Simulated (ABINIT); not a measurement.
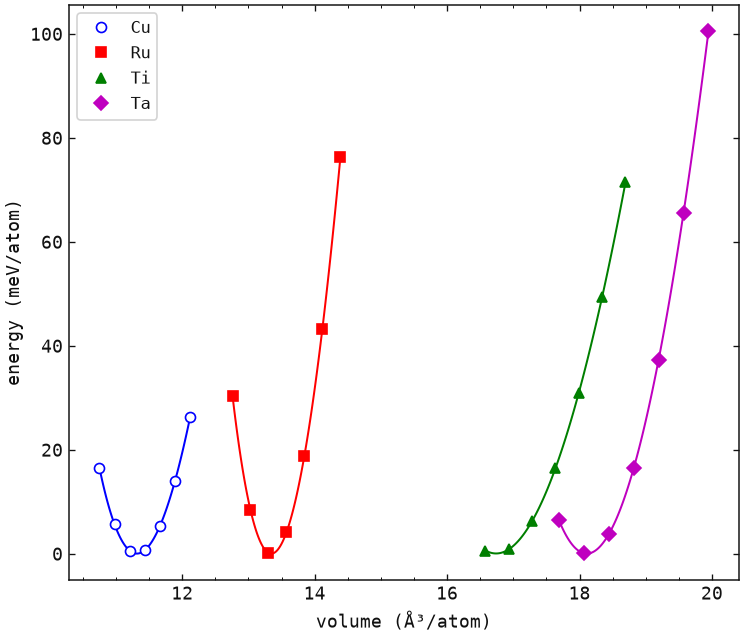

The picture above shows the energy against volume, with one curve for each element, for Cu, Ru, Ta and Ti (all in space group P6_3/mmc (No. 194)).

Method: plane-wave DFT, no spin polarisation; energies at scaled volumes of the given cell, shape and fractions fixed, counted from the fit's minimum, third-order Birch-Murnaghan fit (ABINIT 10.8.3). Level: PBEsol.

occupations Fermi–Dirac; smearing width 0.05 eV; potentials PseudoDojo NC SR PBEsol v0.4.1 standard.

Settings that differ: Cu: wave cutoff 1250 eV, k mesh 12×12×7; Ru: wave cutoff 1140 eV, k mesh 11×11×6; Ti: wave cutoff 1140 eV, k mesh 10×10×6; Ta: wave cutoff 789 eV, k mesh 11×11×5.

Tabulate the plotted points.

Cu:
```tsv
volume (Å³/atom)	energy (meV/atom)
10.75	16.55
10.98	5.64
11.21	0.57
11.44	0.66
11.66	5.32
11.89	14.06
12.12	26.37
```

Ru:
```tsv
volume (Å³/atom)	energy (meV/atom)
12.76	30.41
13.03	8.42
13.30	0.15
13.57	4.08
13.85	18.86
14.12	43.26
14.39	76.20
```

Ti:
```tsv
volume (Å³/atom)	energy (meV/atom)
16.58	0.59
16.93	0.79
17.28	6.21
17.64	16.39
17.99	30.89
18.34	49.35
18.69	71.39
```

Ta:
```tsv
volume (Å³/atom)	energy (meV/atom)
17.69	6
18.07	0
18.44	4
18.82	16
19.19	37
19.57	66
19.95	101
```

Caveats: pressures at fixed basis lie under the slope of the energies; the atomic fractions, and in a volume scan the shape, are frozen while scaling, which makes layered, chain and framework solids too stiff.

Time and hardware: 4 timed runs behind this (PBEsol equation of state; inputs of 2 atoms) took 3.8 to 10 min of wall time each, on one thread of Arm Neoverse V1 or Arm Neoverse V2. Launch command: `abinit run.abi > log 2>&1`. The hosts were shared with other jobs, which can slow a run.
